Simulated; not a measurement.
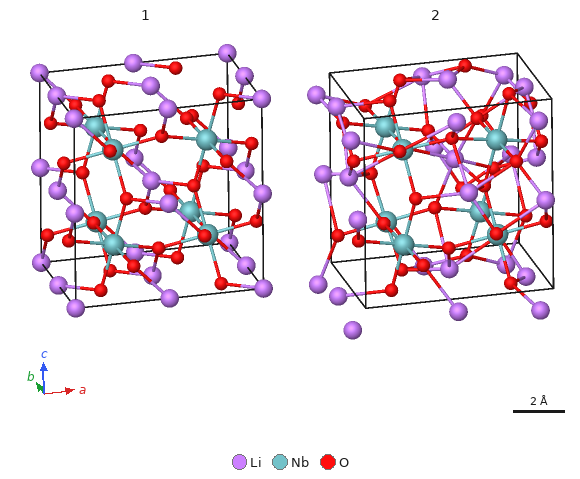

Two geometries of a defect cell of composition Li$_{8}$Nb$_{7}$O$_{24}$, drawn at one scale. One is the start of a relaxation, the other its converged end. Style: ball-and-stick. Shown: the cell of the calculation (origin shifted), slightly off an axis.

These are results of DFT PBE, scalar-relativistic, plane waves, PAW, not measurements. (plane-wave cutoff 420 eV; k-point mesh 2 × 2 × 2; occupations gaussian; smearing width 0.01 eV; mesh shifted by (0.5, 0.5, 0.5); collinear spin; atoms relaxed in a fixed cell; force threshold 0.025 eV/Å; at most 45 steps)

Which of the two is the end point?

Structure 2 is the relaxed one. Case: Nb vacancy (site b), charge +0, atoms relaxed at the host's cell. The largest moves, 1.19 Å, are those of Li atoms. By element the largest moves are Li 1.19 Å, O 0.11 Å. Nb stays in place. The cell stays as it was. Some distances before and after: Li–O 2.820 → 2.017 Å, Li–O 2.820 → 2.234 Å, Li–Nb 3.449 → 2.902 Å, Li–O 2.820 → 2.352 Å. New near contacts form, among them: Li–O (2.82 → 2.02 Å), Li–O (2.82 → 2.23 Å). Among the angles between lasting bonds that change: O–Li–O 120.0° → 96.4°, Li–O–Nb 108.2° → 88.1°, Li–O–Nb 108.2° → 125.9°. After 10 geometry steps the energy has fallen by 1.386 eV per cell of the calculation. Largest force component: 0.69 eV/Å at the start, 0.017 eV/Å at the end. The run took 61 s on 4 threads of Intel(R) Xeon(R) 6975P-C (Granite Rapids), on a shared host, peak memory 1.7 GiB.

Limits of the set-up: the periodic images lie only 7.6 Å apart, so the values are limited by the cell's size.
